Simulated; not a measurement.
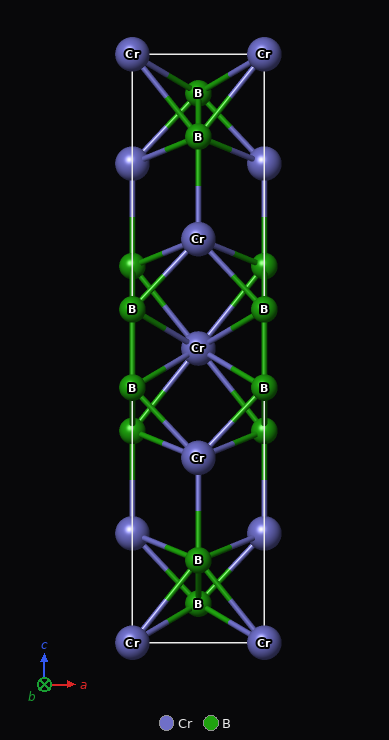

View along the b axis, drawn as a ball-and-stick model. Atoms at the boundary of the conventional unit cell (the box) are drawn once for each face, edge or corner they touch.

Unit-cell dimensions: a = 2.918 Å, b = 2.938 Å, c = 13.018 Å, α = 90.00°, β = 90.00°, γ = 90.00°.

A stick is drawn for B–B up to 1.95 Å, B–Cr up to 2.70 Å (cut-off distances).

The composition is Cr3B4.

### Lattice type?

Body-centred orthorhombic.

### Is the bonded network molecular, chain-like, layered or three-dimensional?

The bonds build a three-dimensional framework.

The cell started as a structure as deposited in the Crystallography Open Database. The structure drawn was relaxed with DFT PBE, scalar-relativistic, plane waves, PAW.

Cost: the PBE cell relaxation behind this (7 atoms in its input) took 1.9 min on 4 threads of Arm Neoverse V2, with a peak memory of 1.4 GiB. The host was shared, so the time is rough. The program was a development build.
